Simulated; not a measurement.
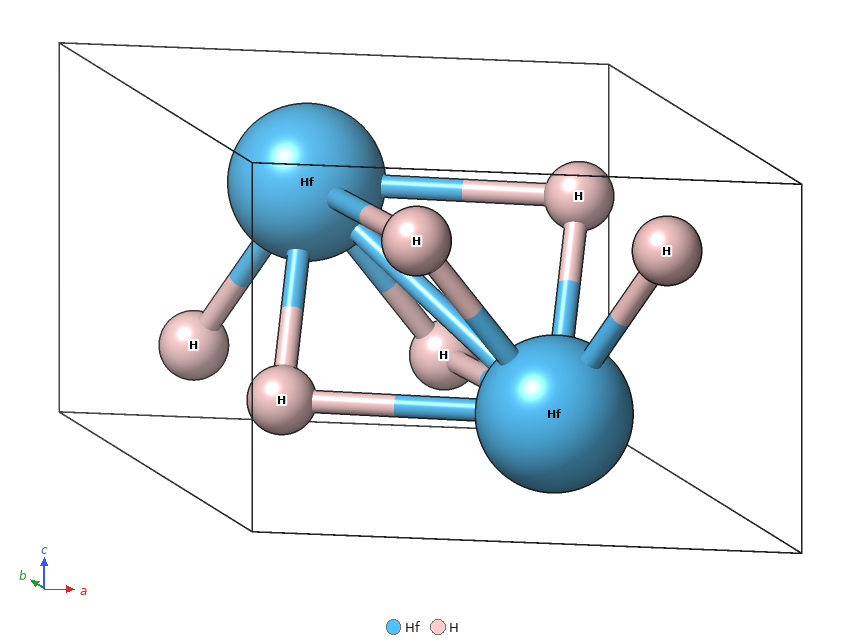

Shown here is a ball-and-stick view of the crystal, taken slightly off an axis. The conventional unit cell is drawn as a box. Cell: a = 4.73 Å, b = 4.73 Å, c = 3.21 Å, α = 90.00°, β = 90.00°, γ = 120.00°.

Provenance: a structure listed in the Materials Project. Earlier steps of the study may have refined or changed the cell and positions. The program was used for an electronic-structure calculation on it.

Characterise what is shown.

Answer. Chemical formula HfH3. Symmetry: P6_3/mmc (No. 194), primitive hexagonal lattice. The cell has 8 atoms, namely 2 Hf, 6 H. Coordination numbers (contacts within bonding distance): Hf 20 and H 4.

Level of theory and settings: DFT r2SCAN, scalar-relativistic, plane waves, PAW, E_cut = 500 eV, a 9×9×12 sampling of the Brillouin zone, Gaussian smearing of 0.1 eV, no spin polarisation.

Predict the gap.

Answer. No gap: in this calculation bands cross the Fermi level.

Predict the Bader charges.

Answer. Hf +1.77 e; H -0.59 e.

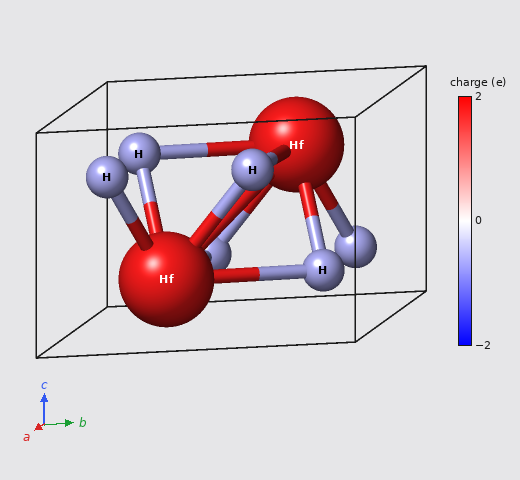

The atoms coloured by those charges. The run's cell of 8 atoms is drawn.

Does this geometry sit at a stationary point of the energy?

Answer. Yes. All forces vanish to within 0.01 eV/Å. The pressure is 0.0 GPa, close to zero.

Cost: the r2SCAN single point behind this (8 atoms in its input) took 70 s of wall time on 2 threads of Arm Neoverse V1. Command: `dft run input.yaml --threads 2 --pin off --max-ram 5120MiB --backend cpu --events-out ev --progress --plain --runs-dir out`. The host was shared, so the time is rough. The program was a development build.
